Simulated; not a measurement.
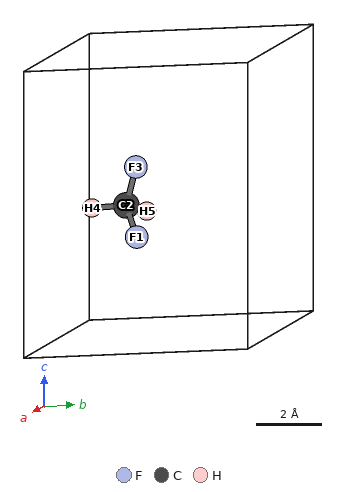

Fig. 1: The structure (ball-and-stick view of the cell of the calculation, with the vacuum cut short, seen slightly off an axis; atoms are numbered from 1 in the order of the input). An atom can appear more than once, as a periodic image.

CH2F2: single-point calculation

System: CH2F2 (molecule in a box, 5 atoms in the cell).
Method: DFT PBE+D3(BJ), scalar-relativistic, plane waves, PAW, no spin polarisation.

The structure derives from an entry of the Crystallography Open Database. It belongs to a series of runs on one base structure; here: the molecular layer at its places in the relaxed adsorbed structure. Figures and captions count atoms from 1; the log counts them from 0 in places.

**The input**
```yaml
crystal:
  lattice:
    - [7.194902516, 0.0, 0.0]
    - [-3.597451258, 6.2309683566, 0.0]
    - [0.0, 0.0, 27.2335666305]
  atoms:
    - { symbol: F, position: [0.0258654232, 0.5125091295, 0.630156218] }
    - { symbol: C, position: [-0.1579277309, 0.4121712961, 0.6599172898] }
    - { symbol: F, position: [-0.0929316506, 0.4740524529, 0.7068671642] }
    - { symbol: H, position: [-0.2242301734, 0.238683394, 0.6559104381] }
    - { symbol: H, position: [-0.2640154579, 0.4721271277, 0.6479500762] }
basis:
  ecutwfc: 420
kpoints:
  mp_grid: { grid: [3, 3, 1] }
hamiltonian:
  xc: pbe
  dispersion: d3bj
scf:
  occupations: { method: gaussian, width: 0.05 }
output:
  forces: true
  eigenvalues: true
  write_density: true
  volumetric_format: npy
efield:
  axis: 3
  dipole_correction: true
  ramp_width: 0.04
```

Command:
```bash
dft run input.yaml --threads 4 --pin off --max-ram 10240MiB --backend cpu --events-out ev --progress --plain --runs-dir out
```

**The program's output**
```
Engine: dft, x86_64-unknown-linux-gnu
Pseudopotentials: kind: paw
Pseudopotential: F, paw, valence charge 7, recommended cutoff 420 eV (normal), F.paw
Pseudopotential: C, paw, valence charge 4, recommended cutoff 420 eV (normal), C.paw
Pseudopotential: H, paw, valence charge 1, recommended cutoff 420 eV (normal), H.paw
Functional definition: PBE
  parameter kappa = 0.804
  parameter beta = 0.06672455060314922
  exchange = pbe_x(kappa = kappa, mu = beta*pi^2/3)
  correlation = pbe_c(beta = beta)
Crystal: 5 atoms, lattice volume = 1220.914 Å³
Basis set: ecut = 420 eV, 23767 PW (Γ), exchange–correlation on 100×100×384 points (8 copies of the dense FFT grid, shifted against one another)
Bands: 15, of which v1, the nominal top of the filled ones, is band 10 counted from 1 (9 counted from 0)
Symmetry: 1 space group operations
Space group: P1 (ITA 1), of the structure as read, at distance tolerance 1.1e-4 Å
k-points: 5 of 9 (time reversal used)
Non-local potential: F, projectors of the file, l = 0: 2, l = 1: 2, l = 2: 1
Non-local potential: C, projectors of the file, l = 0: 2, l = 1: 2, l = 2: 1
Non-local potential: H, projectors of the file, l = 0: 2, l = 1: 1
PAW form: soft (Blöchl's): semilocal exchange-correlation on the pseudo side does not see the compensation charge
PAW one-centre angular grid: F, 110 points (default); XC on 64 Gauss nodes
PAW one-centre angular grid: C, 110 points (default); XC on 64 Gauss nodes
PAW one-centre angular grid: H, 110 points (default); XC on 64 Gauss nodes
Initial density: superposition of atomic densities (neutral atoms: chi_scale 0, normalization atom), corrected by the library's trained network
Initial wavefunctions: pseudopotential atomic-orbital guess
Functional: x = pbe(κ = 0.804, μ = 0.2195149727645171), c = pbe(β = 0.06672455060314922)
SCF iter   1: F=—  HF=-1898.781432 eV  |F-HF|=—  |Δ(HF+E_count)|=         —  Δρ=1.67e-3  dr2=4.50e-2  ethr=1.77e-3  p=-0.053 e·Å  D=-7.88e-3 V/Å  ΔV_dip=0.21 eV  dr2_dipole=9.09e-5  V_vac-E_F(+/−)=5.14/4.92 eV  ⟨swp⟩=8.2  Hψ=592  notcnv=0
efield: sawtooth ramp at fractional position 0.1485 (placed from the atoms, in the widest stretch of the axis that holds none; the zero of the levels goes with the place), width 0.0400; the density the first Hamiltonian is built on has a dipole p = -0.053 e·Å; the dipole correction subtracts the counter field D = -7.88e-3 V/Å, which shifts the + side's vacuum level by +0.21 eV against the − side's; the planar-averaged density in the ramp window peaks in size at 3.9e-7 e/Å³
preconditioner: auto → Resta (q_TF=auto, 1.375 Å⁻¹)  ε∞=1.1  [insulator: Δε(μ)=7.337 eV  Ē_g=12.268 eV  σ=0.050 eV  W_gap=1.00  n_scr=64 (ndim 8)  ℏωp=4.3 eV  f_vac=0.907  D(μ)=0.00/eV (n_scr^D=0)  ε∞_Penn≈1.1  vacuum switching on, ρ_ref=1.1e-2 e/Å³]
SCF iter   2: F=—  HF=-1898.771935 eV  |F-HF|=—  |Δ(HF+E_count)|=   9.50e-3  Δρ=1.20e-3  dr2=9.40e-3  ethr=2.25e-4  p=-0.070 e·Å  D=-1.04e-2 V/Å  ΔV_dip=0.28 eV  dr2_dipole=1.05e-5  V_vac-E_F(+/−)=4.99/4.71 eV  ⟨swp⟩=3.2  Hψ=195  notcnv=0  defer=5
SCF iter   3: F=—  HF=-1898.770845 eV  |F-HF|=—  |Δ(HF+E_count)|=   1.09e-3  Δρ=2.72e-4  dr2=1.14e-3  ethr=4.70e-5  p=-0.074 e·Å  D=-1.10e-2 V/Å  ΔV_dip=0.30 eV  dr2_dipole=2.81e-6  V_vac-E_F(+/−)=4.98/4.68 eV  ⟨swp⟩=2.0  Hψ=126  notcnv=0  defer=5
SCF iter   4: F=—  HF=-1898.771908 eV  |F-HF|=—  |Δ(HF+E_count)|=   1.06e-3  Δρ=9.24e-5  dr2=1.30e-4  ethr=5.69e-6  p=-0.078 e·Å  D=-1.16e-2 V/Å  ΔV_dip=0.32 eV  dr2_dipole=5.45e-7  V_vac-E_F(+/−)=4.94/4.63 eV  ⟨swp⟩=2.0  Hψ=125  notcnv=0  defer=5
SCF iter   5: F=—  HF=-1898.772191 eV  |F-HF|=—  |Δ(HF+E_count)|=   2.84e-4  Δρ=3.03e-5  dr2=7.87e-6  ethr=6.48e-7  p=-0.080 e·Å  D=-1.19e-2 V/Å  ΔV_dip=0.32 eV  dr2_dipole=1.01e-8  V_vac-E_F(+/−)=4.92/4.59 eV  ⟨swp⟩=2.0  Hψ=127  notcnv=0  defer=5
SCF iter   6: F=—  HF=-1898.772225 eV  |F-HF|=—  |Δ(HF+E_count)|=   3.38e-5  Δρ=1.33e-5  dr2=1.38e-6  ethr=3.94e-8  p=-0.080 e·Å  D=-1.18e-2 V/Å  ΔV_dip=0.32 eV  dr2_dipole=4.72e-9  V_vac-E_F(+/−)=4.91/4.59 eV  ⟨swp⟩=2.8  Hψ=127  notcnv=0  defer=5
SCF iter   7: F=-1898.772227 eV  HF=-1898.772227 eV  |F-HF|=1.03e-7  |Δ(HF+E_count)|=   1.77e-6  Δρ=3.11e-6  dr2=5.71e-8  ethr=5.00e-10  p=-0.080 e·Å  D=-1.19e-2 V/Å  ΔV_dip=0.32 eV  dr2_dipole=7.06e-11  V_vac-E_F(+/−)=4.91/4.59 eV  ⟨swp⟩=15.0  Hψ=572  notcnv=0
SCF 1 converged in 7 iterations: F = -1898.772227 eV  dr2 = 5.71e-8
  greatest PAW one-centre occupation: 0.932 electrons in one spin orbital (limit 2), on the F atom at site 2 (counted from 0), in its partial waves of l = 0
SCF converged after 7 iterations
Free energy (F): -1898.772227 eV
Harris-Foulkes:  -1898.772227 eV  (|F-HF|=1.03e-7)
Internal energy: -1898.772227 eV  (E = F + TS)
E sigma→0 (E₀):  -1898.772227 eV
Fermi energy:    -4.459715 eV
Dipole field:    D = -0.011856 V/Å  (p = -0.079993 e·Å, saw-weighted, corrected)
Work function:   Φ+ = 4.9082 eV   Φ− = 4.5853 eV
Levels:          The Fermi level and band energies are counted from a zero that moves with the ramp; work functions are not
--- Per-component energies (eV) ---
  E_band       = -309.713452
  E_kinetic    = 527.270222
  E_local      = -5835.150626  (includes V_loc(G=0)·N_el)
  E_nonlocal   = 176.646042
  E_hartree    = 2622.597132
  E_xc         = -223.269476
  E_vxc        = -284.111008  (∫ρ·V_xc dr)
  E_paw        = -500.874179  (= ΣΔE_a)
  E_vpaw       = -139.542915  (= ΣTr[D̂ρ^β])
  E_aug_tail   = 0.001324  (compensation charges beyond the density's cutoff)
  E_efield     = 0.000474  (sawtooth field / dipole correction)
  E_vefield    = -0.020859  (∫n·V_field dr)
  E_ewald      = 1334.048617
  E_disp       = -0.041758  (pairwise vdW)
  E_smearing   = -0.000000  (= −TS)
  E_closure    = 0.000000  (closes the sum)
  Σ components = -1898.772227   (vs F -1898.772227, Δ=0.00e0)
--- Forces (eV/Å), atoms counted from 1 ---
  atom   1  F     -0.43579550    -0.30991522     0.27575670
  atom   2  C      0.74927057     0.56344232    -0.65578232
  atom   3  F     -0.11775225    -0.08809290     0.18482672
  atom   4  H     -0.08948951    -0.09174967     0.10646408
  atom   5  H     -0.10598903    -0.07347068     0.08888862
  max |Σ_I F_I| component: 2.44e-4 eV/Å
--- Band table (eV; the first three rows and the last of 5) ---
  k-point 0: bands = ["-31.2515", "-29.6866", "-17.4251", "-13.2678", "-13.2266", "-13.0378", "-9.7920", "-9.7775", "-9.2966", "-8.0976", "-0.8252", "-0.0907", "0.2741", "0.6573", "0.7826"]
  k-point 1: bands = ["-31.2515", "-29.6866", "-17.4253", "-13.2681", "-13.2275", "-13.0375", "-9.7899", "-9.7778", "-9.2963", "-8.0980", "-0.4365", "0.2448", "0.6609", "0.7010", "1.0164"]
  k-point 2: bands = ["-31.2515", "-29.6866", "-17.4255", "-13.2683", "-13.2272", "-13.0373", "-9.7890", "-9.7777", "-9.2962", "-8.0945", "-0.5323", "0.2346", "0.4214", "0.6936", "1.0411"]
  k-point 4: bands = ["-31.2515", "-29.6866", "-17.4252", "-13.2679", "-13.2280", "-13.0374", "-9.7904", "-9.7780", "-9.2963", "-8.0965", "-0.4144", "0.2450", "0.6871", "0.7519", "1.0204"]
```

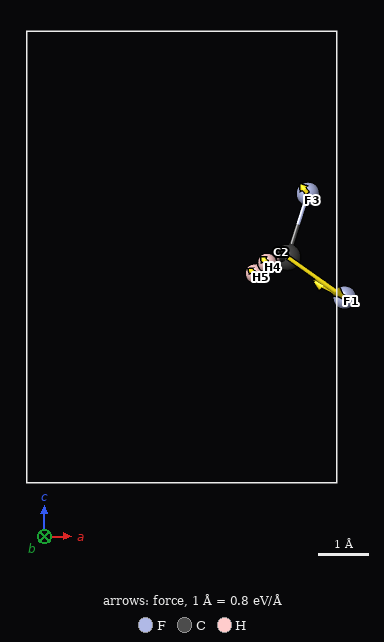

Fig. 2: Forces on the atoms as yellow arrows (ball-and-stick view of the cell of the calculation, with the vacuum cut short, along the b axis; atoms are numbered from 1 in the order of the input). The largest act on C2 (1.14 eV/Å); F1 (0.60 eV/Å). The geometry is not a stationary point of this energy.

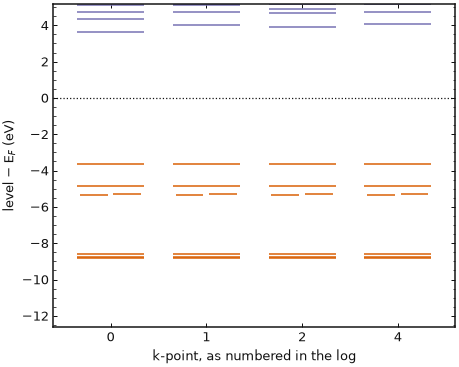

Fig. 3: Kohn–Sham levels near the Fermi level (dotted) at the few k-points that the log prints; levels within 0.02 eV of each other stand side by side. Among these points the highest filled and lowest empty levels are 7.27 eV apart, which is the gap on the mesh.

**Summary**

```json
{"quantity": "outcome", "value": "converged"}
{"quantity": "electrons treated", "value": "20"}
{"quantity": "free energy", "value": "−1898.7722 eV"}
{"quantity": "Fermi energy", "value": "−4.460 eV"}
{"quantity": "gap on the k-point mesh", "value": "7.27 eV"}
{"quantity": "largest force (length of the vector)", "value": "1.144 eV/Å"}
{"quantity": "hardware", "value": "4 threads of Intel Xeon (Sapphire Rapids), 32 GiB of memory available, shared host"}
{"quantity": "wall time", "value": "3.3 s (CPU time 12 s)"}
{"quantity": "peak memory", "value": "1.2 GiB"}
```
